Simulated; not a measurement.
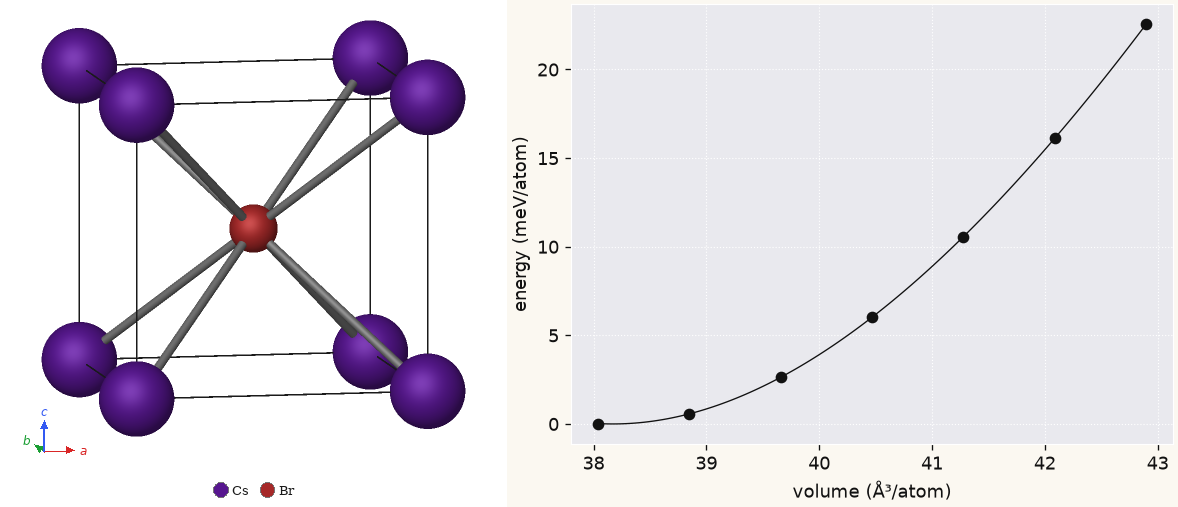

The picture above shows the energy against volume for CsBr, space group Pm-3m (No. 221). The conventional cell is drawn beside the plot.

The given structure:
```
Cs Br
1.0
     4.32562    0.00000    0.00000
     0.00000    4.32562    0.00000
     0.00000    0.00000    4.32562
Cs Br
1 1
Direct
  0.00000 0.00000 0.00000
  0.50000 0.50000 0.50000
```

Method: all-electron LAPW DFT, no spin polarisation; energies at scaled volumes of the given cell, shape and fractions fixed, counted from the fit's minimum, third-order Birch-Murnaghan fit. Level: PBEsol.

k mesh 6×6×6; occupations Fermi–Dirac; smearing width 0.05 eV; potentials all electron LAPW, scalar relativistic; program settings basis error eV/atom 0.0005.

This calculation gives: equilibrium volume 38.17 Å³/atom and bulk modulus 15.8 GPa.

Now Cs is replaced by Tl on all its sites, which gives TlBr in the same structure. The second calculation uses k mesh 7×7×7. How do these quantities change?

The equilibrium volume falls from 38.17 to 29.99 Å³/atom (−21 %) and the bulk modulus rises from 15.8 to 26.9 GPa (+70 %).

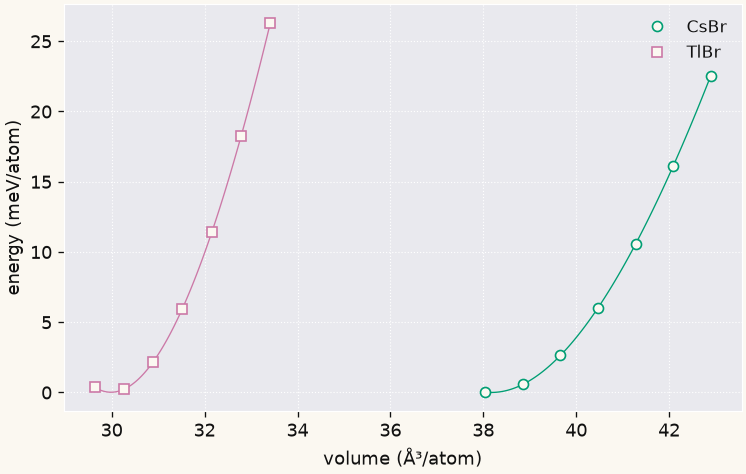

The two results together.

For CsBr, limits of the calculation: the fit and the printed pressures don't fully agree, or the minimum lies near the end of the range.

For TlBr, limits of the calculation: spin-orbit coupling left out, heavy elements.

V0 and the bulk modulus come from third-order Birch–Murnaghan fits.

Time and hardware: of two timed runs behind this (PBEsol equation of state; inputs of 2 atoms), the shorter needed 43 s of wall time and the longer 59 s, on one thread of Arm Neoverse N1 or Arm Neoverse V2. The hosts were shared, so the times are rough. The program was a development build.
